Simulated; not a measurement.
## Electronic structure of ErCuGe in real space

Input file:

```
crystal:
  lattice:
    - [4.2666007846, 0.0, 0.0]
    - [-2.1333003923, 3.6949846673, 0.0]
    - [0.0, 0.0, 7.1831659903]
  atoms:
    - { symbol: Er, position: [0.0, 0.0, 0.73765089], spin: 3.0 }
    - { symbol: Er, position: [0.0, 0.0, 0.23765089], spin: 3.0 }
    - { symbol: Ge, position: [0.3333333333, 0.6666666667, 0.46064629] }
    - { symbol: Ge, position: [0.6666666667, 0.3333333333, 0.96064629] }
    - { symbol: Cu, position: [0.6666666667, 0.3333333333, 0.52810182], spin: 0.6 }
    - { symbol: Cu, position: [0.3333333333, 0.6666666667, 0.02810182], spin: 0.6 }
hamiltonian:
  xc: pbe
  pseudopotentials: { kind: paw }
magnetization:
  spin_polarized: true
kpoints:
  mp_grid: { grid: [7, 7, 4] }
scf:
  occupations: { method: fermi_dirac, width: 0.05 }
output:
  forces: true
  stress: true
  eigenvalues: true
  write_density: true
  write_potential: true
  elf: true
  volumetric_format: npy
```

Command:

```sh
dft run input.yaml --threads 2 --pin off --max-ram 5120MiB --backend cpu --events-out ev --progress --plain --runs-dir out
```

Below, planes, directions and counts refer to the conventional cell (a = 4.27 Å, b = 4.27 Å, c = 7.18 Å, α = 90.00°, β = 90.00°, γ = 120.00°).

Space group P6₃mc; a cell that goes back to a database of computed crystals (as listed there, or changed since), not necessarily the ambient phase; the SCF solution may not be the lowest one; no Hubbard U on the f states and no spin–orbit coupling; spin-polarised.

The calculation used Kohn-Sham DFT of a periodic cell, PBE, built-in PAW.

Core electrons are frozen (PAW), and the valence fields are smoothed inside the atomic spheres.

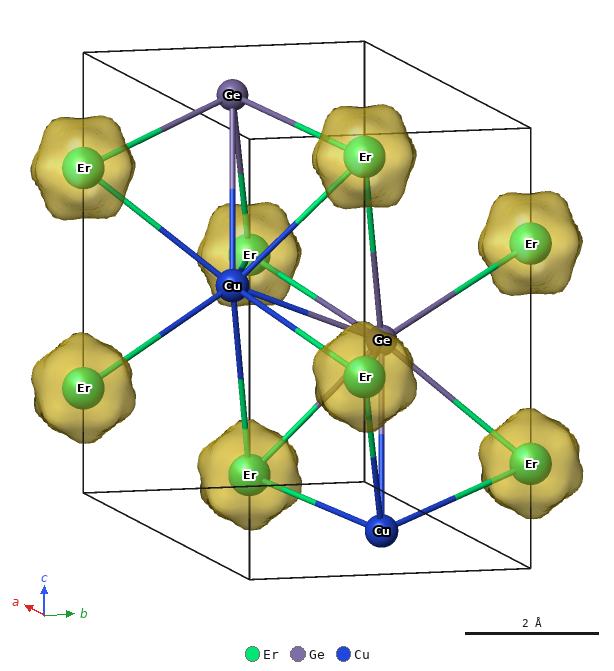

Figure 1. Isosurface of the spin density (up minus down) at +0.2 e/Å³ (yellow), seen at an oblique angle. Sticks mark near contacts.

Describe the spin distribution.

Answer. The largest spin moments sit on Er: +2.6 μB (×2) in one cell of 6 atoms: parallel moments (a ferromagnetic arrangement) in this solution. The cell of the calculation (6 atoms) carries 5.4 μB of net spin moment.

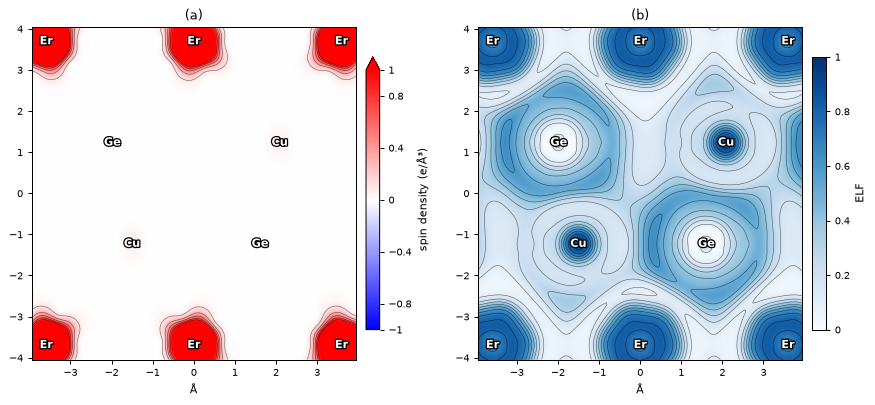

Figure 2. (a) spin density; (b) electron localisation function on the (110) plane of the conventional cell.

What do the fields say about this system?

Answer. Atoms in the plane: Er, Ge and Cu. Cu–Ge (2.51 Å): the ELF is about 0.45 at the midpoint. Er–Cu (2.89 Å): the ELF is about 0.15 at the midpoint: no shared electron pair shows on this line. Er–Ge (2.94 Å): the ELF is about 0.20 at the midpoint (no localised pair shows between them). Er–Ge (3.17 Å): the ELF peaks at about 0.55 in the valence shell of Ge, 1.2 Å from its nucleus, and drops to about 0.10 between the two atoms: no localised pair shows between them. Er–Cu (3.23 Å): the ELF is about 0.15 at the midpoint: no localised pair shows between them. The features right at Er and Cu lie inside the PAW spheres, where the map follows smoothed inner orbitals and isn't to be read closely.

The PBE single point behind this (6 atoms in its input) took 2.1 min of wall time on 2 threads of Intel Xeon Platinum 8581C (Emerald Rapids), with a peak memory of 1.6 GiB. The host was shared, so the time is rough. The program was a development build.
